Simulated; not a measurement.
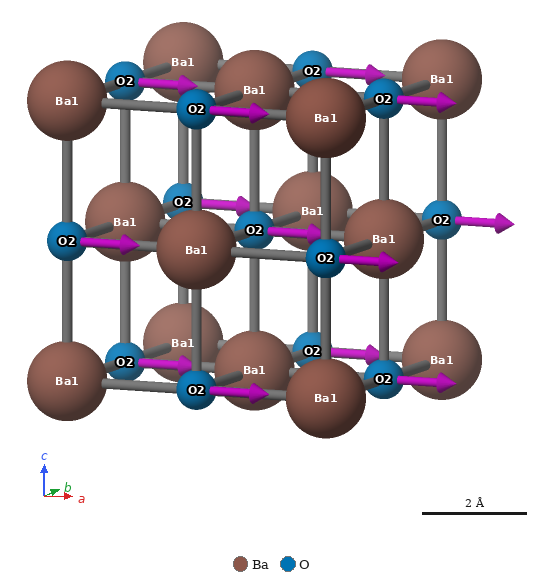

One vibrational mode of solid BaO relaxed at −3 GPa at the zone centre. The purple arrows give the relative displacements of the atoms. A ball-and-stick model of the conventional cell (4 times the calculation's cell), seen from a free direction. Lengths and directions refer to the drawn axes.

Method: DFT LDA, scalar-relativistic, plane waves, PAW.

Input file:
```yaml
crystal:
  lattice:
    - [0.0, 2.7515040295, 2.7515040295]
    - [2.7515040295, 0.0, 2.7515040295]
    - [2.7515040295, 2.7515040295, 0.0]
  atoms:
    - { symbol: Ba, position: [0.0, 0.0, 0.0] }
    - { symbol: O, position: [0.5, 0.5, 0.5] }
basis:
  ecutwfc: 420
kpoints:
  mp_grid: { grid: [8, 8, 8] }
hamiltonian:
  xc: lda
scf:
  occupations: { method: fixed }
output:
  eigenvalues: true
phonons:
  method: dfpt
  dielectric: true
  rigid_motions: translations
  eigenvectors: true
```

Command:
```bash
dft run input.yaml --threads 1 --pin off --max-ram 1228MiB --backend cpu --events-out ev --progress --plain --runs-dir out
```

Frequencies are those without the non-analytic (LO–TO) term.

Describe the mode and give its frequency.

This is the T₁u mode (triply degenerate; one member of the set is drawn) at 57 cm⁻¹, the only optical level, infrared-active by symmetry. The O sublattice moves against the Ba sublattice, along a; it stretches short Ba–O bonds (2.75 Å); the kinetic energy is shared as O 90 %, Ba 10 %. Its infrared intensity is 37 (D/Å)²/amu for the set. The value is the transverse one; the longitudinal partner lies at 388 cm⁻¹.

Cost: the LDA phonon run behind this took 27 s of wall time on one thread of Arm Neoverse N1, with a peak memory of 0.44 GiB. The host was shared, so the time is rough. The program was a development build.
